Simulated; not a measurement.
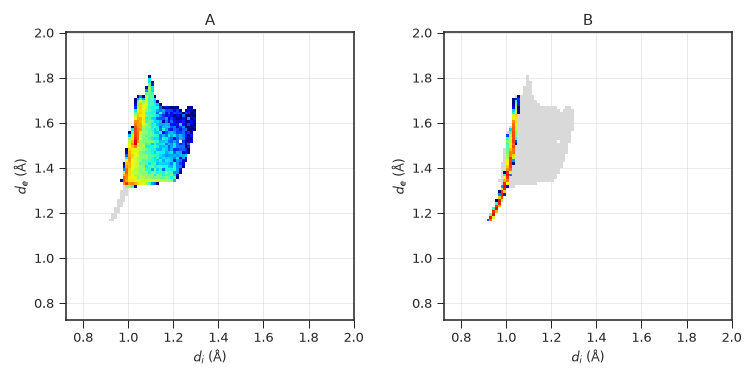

Fingerprint plots of the Hirshfeld surface computed for one B₂ unit (covalently bonded non-metal atoms) in NiB2Mo2 (Immm, No. 71), each panel colouring one kind of contact over the whole plot in grey. The kinds are B···Mo, B···Ni, in shuffled order.

The surface is where the fragment's share of the procrystal density (the sum of the densities of spherically averaged neutral Hartree-Fock atoms) equals one half. d_i and d_e are the distances from the surface to the nearest nucleus inside and outside. From Rb on the atoms have core potentials, so only their outer electrons count.

Origin of the cell: the input geometry of an electronic-structure calculation (not necessarily at equilibrium).

```
Ni Mo B
1.0
     3.18000    0.00000    0.00000
     0.00000    4.55000    0.00000
     0.00000    0.00000    7.07000
Ni Mo B
2 4 4
Direct
  0.00000 0.00000 0.00000
  0.50000 0.50000 0.50000
  0.00000 0.50000 0.80000
  0.00000 0.50000 0.20000
  0.50000 0.00000 0.30000
  0.50000 0.00000 0.70000
  0.50000 0.70000 0.00000
  0.50000 0.30000 0.00000
  0.00000 0.20000 0.50000
  0.00000 0.80000 0.50000
```

Which panel shows which contact, and what share of the surface does each take?

A: B···Mo, 64 % of the area, smallest d_i + d_e about 2.3 Å. B: B···Ni, 36 % of the area, smallest d_i + d_e about 2.1 Å.

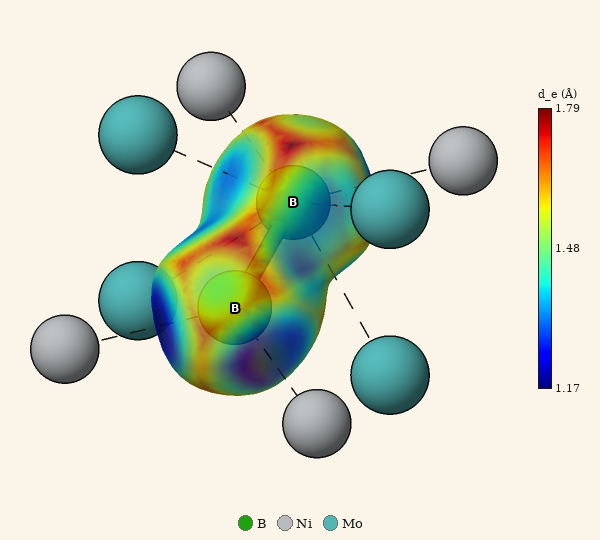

Hirshfeld surface computed for one B₂ unit (covalently bonded non-metal atoms) in NiB2Mo2 in space group Immm, coloured by d_e. Dashed lines lead to the closest neighbours outside.

The run behind this (5 atoms in its input) took 28 s of wall time on 2 threads (processor not recorded). The program was a development build.
